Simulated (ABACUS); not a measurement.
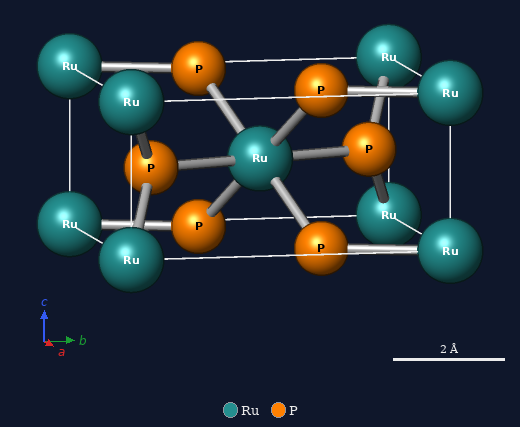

*The input geometry (ball-and-stick view of the cell of the calculation, seen slightly off an axis). An atom can appear more than once, as a periodic image.*

Near neighbours in the periodic cell (some may lie outside the picture): Ru has 6 P at 2.35 to 2.37 Å; P has 1 P at 2.23 Å and 3 Ru at 2.35 to 2.37 Å.

# Electronic-structure run, with input and output: RuP₂ (part 1 of 2)

System: RuP₂ (Pnnm, 6 atoms in the cell).
Method: Kohn-Sham DFT of a periodic cell, LDA, GBRV ultrasoft 1.5 LDA, no spin polarisation (ABACUS 3.10.1).

The structure derives from an entry of the Crystallography Open Database.

What the program printed:
```
ABACUS v3.10.1

               Atomic-orbital Based Ab-initio Computation at UStc

 ------------------------------------------------------------------------------------

 READING GENERAL INFORMATION
                           global_out_dir = OUT.P2Ru/
                           global_in_card = INPUT
                               pseudo_dir = ./
                              orbital_dir =
                                    DSIZE = 4
                                    GSIZE = 1

 READING UNITCELL INFORMATION
                                    ntype = 2
                  lattice constant (Bohr) = 1.88973
              lattice constant (Angstrom) = 1

 READING ATOM TYPE 1
                               atom label = Ru
                      L=0, number of zeta = 1
                      L=1, number of zeta = 1
                      L=2, number of zeta = 1
             number of atom for this type = 2

 READING ATOM TYPE 2
                               atom label = P
                      L=0, number of zeta = 1
                      L=1, number of zeta = 1
                      L=2, number of zeta = 1
             number of atom for this type = 4

                        TOTAL ATOM NUMBER = 6
CARTESIAN COORDINATES ( UNIT =       1.889726124600 Bohr ).
    atom                   x                   y                   z     mag                  vx                  vy                  vz
tauc_Ru1            2.5584500000        2.9457500000        1.4354500000  0.0000        0.0000000000        0.0000000000        0.0000000000
tauc_Ru2            0.0000000000        0.0000000000        0.0000000000  0.0000        0.0000000000        0.0000000000        0.0000000000
tauc_P1            1.7310472700        5.1415120500        1.4354500000  0.0000        0.0000000000        0.0000000000        0.0000000000
tauc_P2            3.3858527300        0.7499879500        1.4354500000  0.0000        0.0000000000        0.0000000000        0.0000000000
tauc_P3            4.2894972700        3.6957379500        0.0000000000  0.0000        0.0000000000        0.0000000000        0.0000000000
tauc_P4            0.8274027300        2.1957620500        0.0000000000  0.0000        0.0000000000        0.0000000000        0.0000000000

                          Volume (Bohr^3) = 584.047
                             Volume (A^3) = 86.5467

 Lattice vectors: (Cartesian coordinate: in unit of a_0)
              +5.1169                  +0                  +0
                   +0             +5.8915                  +0
                   +0                  +0             +2.8709
 Reciprocal vectors: (Cartesian coordinate: in unit of 2 pi/a_0)
            +0.195431                  -0                  +0
                   -0           +0.169736                  -0
                   +0                  -0           +0.348323
 The esolver type has been set to : ksdft_pw

                PAO radial cut off (Bohr) = 10

 Read in pseudopotential file is ru_lda_v1.2.uspp.F.UPF
                     pseudopotential type = US
          exchange-correlation functional = PZ
                 nonlocal core correction = 1
                        valence electrons = 16
                                     lmax = 2
                           number of zeta = 5
                     number of projectors = 6
                           L of projector = 0
                           L of projector = 0
                           L of projector = 1
                           L of projector = 1
                           L of projector = 2
                           L of projector = 2
                PAO radial cut off (Bohr) = 10

 Read in pseudopotential file is p_lda_v1.5.uspp.F.UPF
                     pseudopotential type = US
          exchange-correlation functional = PZ
                 nonlocal core correction = 1
                        valence electrons = 5
                                     lmax = 2
                           number of zeta = 2
                     number of projectors = 6
                           L of projector = 0
                           L of projector = 0
                           L of projector = 1
                           L of projector = 1
                           L of projector = 2
                           L of projector = 2
     initial pseudo atomic orbital number = 42

 SETUP THE ELECTRONS NUMBER
            electron number of element Ru = 16
      total electron number of element Ru = 32
             electron number of element P = 5
       total electron number of element P = 20
            AUTOSET number of electrons:  = 52
                           occupied bands = 26
                                   NBANDS = 38
                                   NLOCAL = 54

%%%%%%%%%%%%%%%%%%%%%%%%%%%%%%%%%%%%%%%%%%%%%%%%%%%%%%%%%%%%%%%%%%%%%%%%%%%%%%%%%%%%%%%%%%%%%%%%%%%%%%%%%%
 Warning: the number of valence electrons in pseudopotential > 8 for Ru: [Kr] 4d7 5s1
 Pseudopotentials with additional electrons can yield (more) accurate outcomes, but may be less efficient.
 If you're confident that your chosen pseudopotential is appropriate, you can safely ignore this warning.
%%%%%%%%%%%%%%%%%%%%%%%%%%%%%%%%%%%%%%%%%%%%%%%%%%%%%%%%%%%%%%%%%%%%%%%%%%%%%%%%%%%%%%%%%%%%%%%%%%%%%%%%%%

 SETUP THE PLANE WAVE BASIS
 energy cutoff for charge/potential (unit:Ry) = 160
            fft grid for charge/potential = [ 40, 45, 24 ]
                        fft grid division = [ 1, 1, 1 ]
        big fft grid for charge/potential = [ 60, 64, 32 ]
                                     nbxx = 122880
                                     nrxx = 43200

 SETUP PLANE WAVES FOR CHARGE/POTENTIAL
                    number of plane waves = 19967
                         number of sticks = 1367

 PARALLEL PW FOR CHARGE/POTENTIAL
     PROC   COLUMNS(POT)             PW
        1           1367          19967
 --------------- sum -------------------
        1           1367          19967
                            number of |g| = 2859
                                  max |g| = 14.4682
                                  min |g| = 0

 energy cutoff for dense charge/potential (unit:Ry) = 320
      fft grid for dense charge/potential = [ 60, 64, 32 ]
                                     nrxx = 122880

 SETUP PLANE WAVES FOR dense CHARGE/POTENTIAL
                    number of plane waves = 56515
                         number of sticks = 2737

 PARALLEL PW FOR dense CHARGE/POTENTIAL
     PROC   COLUMNS(POT)             PW
        1           2737          56515
 --------------- sum -------------------
        1           2737          56515
                            number of |g| = 7786
                                  max |g| = 28.9459
                                  min |g| = 0

----------- Double Check Mixing Parameters Begin ------------
mixing_type: broyden
mixing_beta: 0.7
mixing_gg0: 1
mixing_gg0_min: 0.1
mixing_ndim: 8
----------- Double Check Mixing Parameters End ------------

 LATTICE VECTORS: (CARTESIAN COORDINATE: IN UNIT OF A0)
              +5.1169                  +0                  +0
                   +0             +5.8915                  +0
                   +0                  +0             +2.8709
                       right hand lattice = 1
                                   NORM_A = 5.1169
                                   NORM_B = 5.8915
                                   NORM_C = 2.8709
                           ALPHA (DEGREE) = 90
                           BETA  (DEGREE) = 90
                           GAMMA (DEGREE) = 90

 The lattice vectors have been changed (STRU_SIMPLE.cif)

(for optimal symmetric configuration:)
                             BRAVAIS TYPE = 8
                     BRAVAIS LATTICE NAME = 08. Orthorhombic P(simple)
                                    ibrav = 8
                                    IBRAV = 8
                                  BRAVAIS = SIMPLE ORTHORHOMBIC CELL
                       LATTICE CONSTANT A = 2.8709
                                B/A RATIO = 1.78233
                                C/A RATIO = 2.05214
Original cell was already a primitive cell.
                        ROTATION MATRICES = 8
              PURE POINT GROUP OPERATIONS = 4
                   SPACE GROUP OPERATIONS = 8
                                       C2 = 1
                                       C3 = 0
                                       C4 = 0
                                       C6 = 0
                                       S1 = 1
                                       S3 = 0
                                       S4 = 0
                                       S6 = 0
                              POINT GROUP = C_2h
                                       C2 = 3
                                       C3 = 0
                                       C4 = 0
                                       C6 = 0
                                       S1 = 3
                                       S3 = 0
                                       S4 = 0
                                       S6 = 0
               POINT GROUP IN SPACE GROUP = D_2h

 SETUP K-POINTS
                                    nspin = 1
                   Input type of k points = Monkhorst-Pack(Gamma)
                                   nkstot = 112
                       right hand lattice = 1
(for reciprocal lattice: )
                             BRAVAIS TYPE = 8
                     BRAVAIS LATTICE NAME = 08. Orthorhombic P(simple)
                                    ibrav = 8
                       right hand lattice = 1
(for k-lattice: )
                             BRAVAIS TYPE = 8
                     BRAVAIS LATTICE NAME = 08. Orthorhombic P(simple)
                                    ibrav = 8
                       right hand lattice = 1
                        ROTATION MATRICES = 8
                               nkstot_ibz = 36
K-POINTS REDUCTION ACCORDING TO SYMMETRY
     IBZ    DIRECT_X    DIRECT_Y    DIRECT_Z  WEIGHT  ibz2bz
       1  0.00000000  0.00000000  0.00000000  0.0089       0
       2  0.25000000  0.00000000  0.00000000  0.0179       1
       3  0.50000000  0.00000000  0.00000000  0.0089       2
       4  0.00000000  0.25000000  0.00000000  0.0179       4
       5  0.25000000  0.25000000  0.00000000  0.0357       5
       6  0.50000000  0.25000000  0.00000000  0.0179       6
       7  0.00000000  0.50000000  0.00000000  0.0089       8
       8  0.25000000  0.50000000  0.00000000  0.0179       9
       9  0.50000000  0.50000000  0.00000000  0.0089      10
      10  0.00000000  0.00000000  0.14285714  0.0179      16
      11  0.25000000  0.00000000  0.14285714  0.0357      17
      12  0.50000000  0.00000000  0.14285714  0.0179      18
      13  0.00000000  0.25000000  0.14285714  0.0357      20
      14  0.25000000  0.25000000  0.14285714  0.0714      21
      15  0.50000000  0.25000000  0.14285714  0.0357      22
      16  0.00000000  0.50000000  0.14285714  0.0179      24
      17  0.25000000  0.50000000  0.14285714  0.0357      25
      18  0.50000000  0.50000000  0.14285714  0.0179      26
      19  0.00000000  0.00000000  0.28571429  0.0179      32
      20  0.25000000  0.00000000  0.28571429  0.0357      33
      21  0.50000000  0.00000000  0.28571429  0.0179      34
      22  0.00000000  0.25000000  0.28571429  0.0357      36
      23  0.25000000  0.25000000  0.28571429  0.0714      37
      24  0.50000000  0.25000000  0.28571429  0.0357      38
      25  0.00000000  0.50000000  0.28571429  0.0179      40
      26  0.25000000  0.50000000  0.28571429  0.0357      41
      27  0.50000000  0.50000000  0.28571429  0.0179      42
      28  0.00000000  0.00000000  0.42857143  0.0179      48
      29  0.25000000  0.00000000  0.42857143  0.0357      49
      30  0.50000000  0.00000000  0.42857143  0.0179      50
[... 6 further k points ...]

                               nkstot now = 36
[... K-POINTS DIRECT COORDINATES: 36 rows ...]

           k-point number in this process = 9
       minimum distributed K point number = 9
[... stars of the k points ...]

[... K-POINTS CARTESIAN COORDINATES: 9 rows ...]

[... K-POINTS DIRECT COORDINATES: 9 rows ...]

 SETUP PLANE WAVES FOR WAVE FUNCTIONS
     energy cutoff for wavefunc (unit:Ry) = 40
              fft grid for wave functions = [ 40, 45, 24 ]
                    number of plane waves = 3049
                         number of sticks = 387

 PARALLEL PW FOR WAVE FUNCTIONS
     PROC   COLUMNS(POT)             PW
        1            387           3049
 --------------- sum -------------------
        1            387           3049

 SETUP NONLOCAL PSEUDOPOTENTIALS IN PLANE WAVE BASIS
 Ru non-local projectors:
 projector 1 L=0
 projector 2 L=0
 projector 3 L=1
 projector 4 L=1
 projector 5 L=2
 projector 6 L=2
 P non-local projectors:
 projector 1 L=0
 projector 2 L=0
 projector 3 L=1
 projector 4 L=1
 projector 5 L=2
 projector 6 L=2
      TOTAL NUMBER OF NONLOCAL PROJECTORS = 108

 Init Non-Local PseudoPotential table :
 Init Non-Local-Pseudopotential done.

                                     npwx = 2540

 Make real space PAO into reciprocal space.
       max mesh points in Pseudopotential = 787
     dq(describe PAO in reciprocal space) = 0.01
                                    max q = 763

 number of pseudo atomic orbitals for Ru is 5
WARNING: norm of atomic wavefunction # 4 of atomic type Ru is 0.999994, renormalized
WARNING: norm of atomic wavefunction # 5 of atomic type Ru is 0.999749, renormalized

 number of pseudo atomic orbitals for P is 2
WARNING: norm of atomic wavefunction # 2 of atomic type P is 0.999976, renormalized

 -------------------------------------------
 SELF-CONSISTENT
 -------------------------------------------
                                 init_chg = atomic

 PW ALGORITHM --------------- ION=   1  ELEC=   1--------------------------------

 Density error is 2.86228091617
                          Error Threshold = 0.01
----------------------------------------------------------
     Energy           Rydberg                 eV
----------------------------------------------------------
 E_KohnSham     -449.8992624967      -6121.1934959523
 E_Harris       -480.3718798588      -6535.7947250512
 E_Fermi        1.1469665164         15.6052800386
----------------------------------------------------------

 PW ALGORITHM --------------- ION=   1  ELEC=   2--------------------------------

 Density error is 10.1507879094
                          Error Threshold = 0.00550438637725
----------------------------------------------------------
     Energy           Rydberg                 eV
----------------------------------------------------------
 E_KohnSham     -449.9746953311      -6122.2198123165
 E_Harris       -396.7971774055      -5398.7025630319
 E_Fermi        0.9481958323         12.9008661392
----------------------------------------------------------

 PW ALGORITHM --------------- ION=   1  ELEC=   3--------------------------------

 Density error is 0.029456122493
                          Error Threshold = 0.00550438637725
----------------------------------------------------------
     Energy           Rydberg                 eV
----------------------------------------------------------
 E_KohnSham     -451.4287715212      -6142.0035338282
 E_Harris       -453.2499112645      -6166.7814111916
 E_Fermi        1.0335642870         14.0623635528
----------------------------------------------------------

 PW ALGORITHM --------------- ION=   1  ELEC=   4--------------------------------

 Density error is 0.00148910805897
                          Error Threshold = 5.66463894096e-05
----------------------------------------------------------
     Energy           Rydberg                 eV
----------------------------------------------------------
 E_KohnSham     -451.4353943773      -6142.0936424080
 E_Harris       -451.9610063252      -6149.2449598373
 E_Fermi        1.0270059811         13.9731332235
----------------------------------------------------------

 PW ALGORITHM --------------- ION=   1  ELEC=   5--------------------------------

 Density error is 0.00010023162497
                          Error Threshold = 2.86366934417e-06
----------------------------------------------------------
     Energy           Rydberg                 eV
```

Hardware: the LDA band structure behind this (6 atoms in its input) on 4 MPI ranks of Intel Xeon Platinum 8375C (Ice Lake). Launch command: `OMP_NUM_THREADS=1 mpirun -np 4 abacus > log`.
